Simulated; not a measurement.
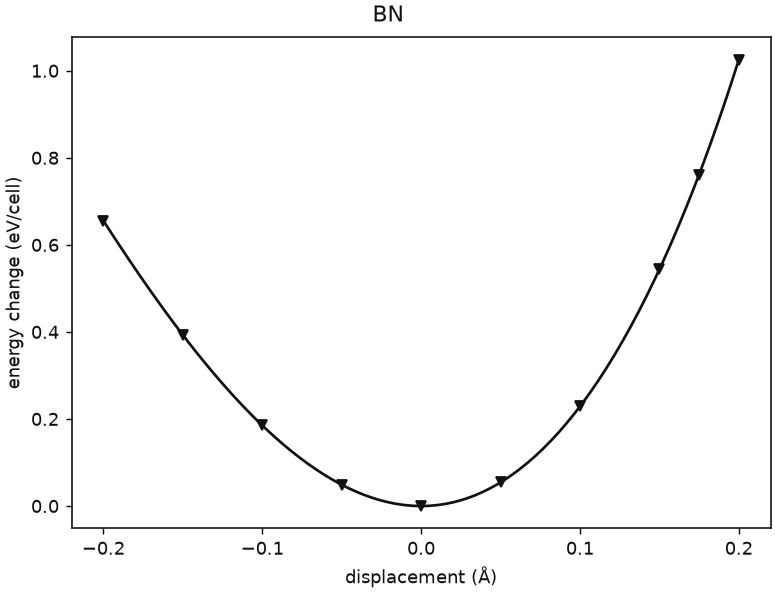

Plotted: energy change against displacement for BN, space group Fmm2 (No. 42).

The given structure:
```yaml
crystal:
  lattice:
    - [0.00000, 3.33948, 2.16883]
    - [1.25384, 0.00000, 2.16883]
    - [1.25384, 3.33948, 0.00000]
  atoms:
    - { symbol: B, position: [0.00011, 0.00011, 0.99989] }
    - { symbol: N, position: [0.66659, 0.66659, 0.33341] }
```

Computed with an electronic-structure code: all atoms of one element of a crystal moved along a line, all else fixed, by plane-wave density functional theory with PAW datasets, free energies less that of the undisturbed cell, pressure positive in compression; scalar-relativistic. Level: PBE with D3(BJ), no spin polarisation.

- wave cutoff: 420 eV
- k mesh: 12×12×12
- occupations: Gaussian
- smearing width: 0.05 eV
- k shift: (0, 0, 0) (mesh steps)
- start: relaxed
- moved element: N
- direction: (0, 0, 1) (Cartesian unit vector)

From this curve and the settings, what does the calculation give for the force along the direction (sum over moved atoms), pressure and gap on the k mesh at the same points?

The force along the direction (sum over moved atoms) falls from 5.7 eV/Å at displacement −0.200 Å to −11.5 eV/Å at 0.200 Å, and changes sign near 0.000 Å. The pressure goes from 11.8 GPa at displacement −0.200 Å to 18.9 GPa at 0.200 Å, not monotonically, with a low of 0.0 GPa at 0.000 Å. The gap on the k mesh stays open and runs from 3.139 eV at displacement −0.200 Å to 1.927 eV at 0.200 Å, with its largest value, 4.241 eV, at −0.100 Å.

```json
{"displacement (Å)": "-0.200", "force along the direction (sum over moved atoms) (eV/Å)": "5.7", "pressure (GPa)": "11.8", "gap on the k mesh (eV)": "3.139"}
{"displacement (Å)": "-0.150", "force along the direction (sum over moved atoms) (eV/Å)": "4.8", "pressure (GPa)": "7.1", "gap on the k mesh (eV)": "3.793"}
{"displacement (Å)": "-0.100", "force along the direction (sum over moved atoms) (eV/Å)": "3.5", "pressure (GPa)": "3.3", "gap on the k mesh (eV)": "4.241"}
{"displacement (Å)": "-0.050", "force along the direction (sum over moved atoms) (eV/Å)": "1.9", "pressure (GPa)": "0.9", "gap on the k mesh (eV)": "4.021"}
{"displacement (Å)": "0.000", "force along the direction (sum over moved atoms) (eV/Å)": "0.0", "pressure (GPa)": "0.0", "gap on the k mesh (eV)": "3.660"}
{"displacement (Å)": "0.050", "force along the direction (sum over moved atoms) (eV/Å)": "-2.2", "pressure (GPa)": "1.0", "gap on the k mesh (eV)": "3.281"}
{"displacement (Å)": "0.100", "force along the direction (sum over moved atoms) (eV/Å)": "-4.8", "pressure (GPa)": "4.3", "gap on the k mesh (eV)": "2.916"}
{"displacement (Å)": "0.150", "force along the direction (sum over moved atoms) (eV/Å)": "-7.9", "pressure (GPa)": "10.1", "gap on the k mesh (eV)": "2.541"}
{"displacement (Å)": "0.175", "force along the direction (sum over moved atoms) (eV/Å)": "-9.6", "pressure (GPa)": "14.1", "gap on the k mesh (eV)": "2.212"}
{"displacement (Å)": "0.200", "force along the direction (sum over moved atoms) (eV/Å)": "-11.5", "pressure (GPa)": "18.9", "gap on the k mesh (eV)": "1.927"}
```

Time and hardware: 10 of the runs behind this (PBE+D3(BJ) single point; inputs of 2 atoms) needed 4.5 to 6.3 s of wall time each (median 5.3 s), on one thread of Intel Xeon Platinum 8259CL (Skylake/Cascade Lake). Launch command: `dft run input.yaml --threads 1 --pin off --max-ram 2560MiB --backend cpu --events-out ev --progress --plain --runs-dir out`. The hosts were shared with other jobs. The program was a development build.
